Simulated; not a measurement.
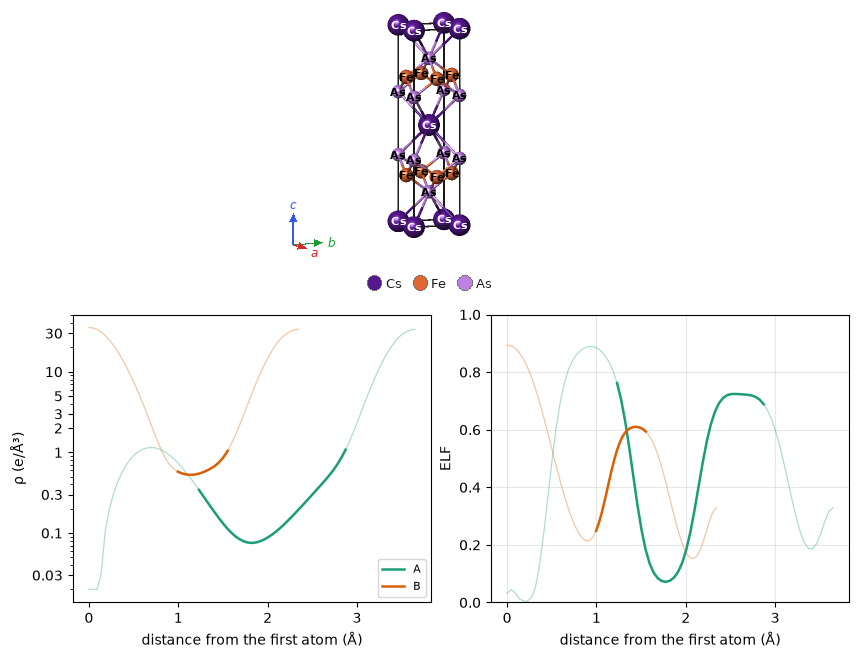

The picture shows: CsFe$_{2}$As$_{2}$. Valence electron density and ELF along straight lines between neighbouring atoms. Thin, pale parts lie inside the atomic spheres. The structure is drawn too.

Space group I4/mmm; a cell that goes back to a database of computed crystals (as listed there, or changed since), not necessarily the ambient phase; not relaxed (largest force 0.4 eV/Å); computed pressure about −4 GPa in this cell; spin-polarised.

The calculation used an electronic-structure code, DFT PBEsol, scalar-relativistic, plane waves, PAW.

The density is the valence pseudo-density of a PAW calculation; it isn't the true density close to the nuclei.

Which curve belongs to which contact (Cs–As and Fe–As)? The first atom named is at distance zero.

Curve A: Cs–As (3.65 Å): ρ is about 0.08 e/Å³ halfway; the ELF is about 0.10 at the midpoint: no shared electron pair shows on this line. Curve B: Fe–As (2.34 Å): ρ at the midpoint is about 0.53 e/Å³; the ELF is about 0.45 at the midpoint.

Cost: the PBEsol single point behind this (5 atoms in its input) needed 5.3 min of wall time on 2 threads of Arm Neoverse V2, with a peak memory of 3 GiB. The host was shared, so the time is rough. The program was a development build.
